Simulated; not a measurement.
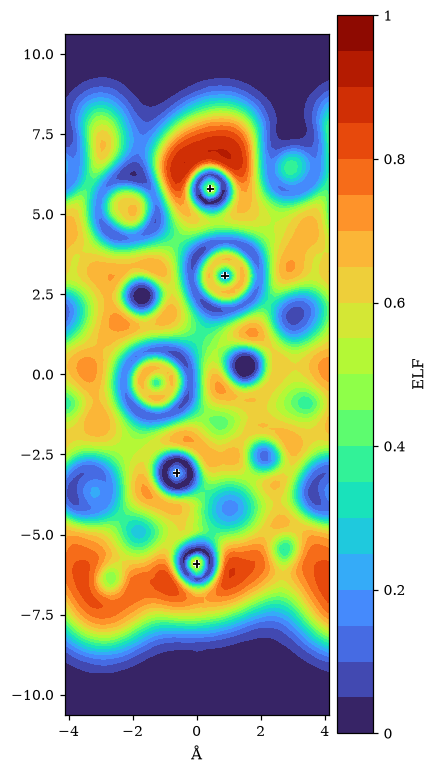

The electron localisation function on a plane through atoms (crosses mark nuclei in the plane).

Computed with an electronic-structure code, DFT PBE, scalar-relativistic, plane waves, PAW.

Candidates:
A. TiAl2 (slab), a = 3.93 Å, b = 7.54 Å, c = 27.85 Å, α = 90.00°, β = 90.00°, γ = 105.12°. Not relaxed (largest force component 1.0 eV/Å); computed without spin polarisation.
B. In7GaP8 (cell with a defect), a = 8.43 Å, b = 8.43 Å, c = 8.43 Å, α = 60.00°, β = 60.00°, γ = 60.00°. 
C. Pt (slab), a = 2.81 Å, b = 2.81 Å, c = 21.88 Å, α = 90.00°, β = 90.00°, γ = 120.00°. Changed on purpose from its base cell (repeats removed: 1).

**Which system is this?**

Candidate A: TiAl2 on the (11̄0) plane of the calculation cell, a cut from vacuum to vacuum, which holds Al and Ti. Ti–Al (2.76 Å): the ELF is about 0.30 at the midpoint.

Timing: 3 timed runs behind this (inputs of 4 to 24 atoms) took 20 s to 3.5 min of wall time each, on 1 to 4 threads of Arm Neoverse N1 or Intel Xeon Platinum 8259CL (Skylake/Cascade Lake). The hosts were shared, and the program was a development build.
